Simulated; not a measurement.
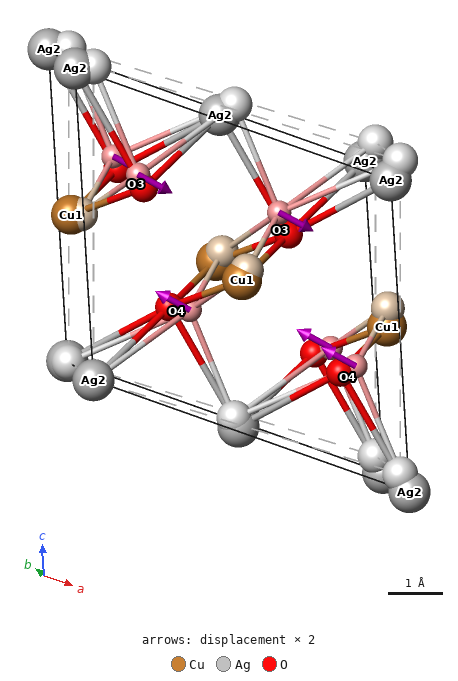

A crystal of CuAgO2 (set up in C2/m) in its unrelaxed database cell, drawn pale, and a changed version of it, drawn solid. The purple arrows show how the atoms are displaced (without the part that the change of the cell carries along), magnified 2 times. Besides, the cell is strained by +6.3 % along [2 0 −1], +5.8 % along b, −5.8 % along [2 0 3] (volume +6.0 %). A ball-and-stick model of the conventional cell (2 times the calculation's cell), seen from a free direction. Lengths and directions refer to the drawn axes.

All numbers below come from DFT PBEsol, scalar-relativistic, plane waves, PAW. Set-up: plane-wave cutoff 420 eV; k-point mesh 16 × 16 × 8; occupations gaussian; smearing width 0.1 eV; no spin polarisation.

### Describe the displacements and the computed response.

The O atoms are displaced by 0.37 Å relative to the cell: O4 0.37 Å along [−3 0 1]. No relaxation follows. Among the bonded contacts that change: Ag–O 2.208 → 2.610 Å, Ag–O 2.717 → 2.522 Å, Cu–O 1.866 → 1.975 Å. The space group stays C2/m (No. 12). Energy change: +179 meV per atom. Pressure: −4.0 GPa before, −16.2 GPa after. The principal stresses (compression positive) are −9.9 GPa along [1 0 −3], −18.4 GPa along [3 0 2], −20.2 GPa along b. The largest forces, 0.98 eV/Å, act on O3 and O4; on O3 it points along −a. The forces point straight back along the displacements (cosine −0.97). Both are metals.

Of two timed runs behind this (PBEsol single point; inputs of 4 atoms), the shorter needed 48 s of wall time and the longer 55 s, on one thread of Arm Neoverse V2. Launch command: `dft run input.yaml --threads 1 --pin off --max-ram 2560MiB --backend cpu --events-out ev --progress --plain --runs-dir out`. The hosts were shared, so the times are rough. The program was a development build.
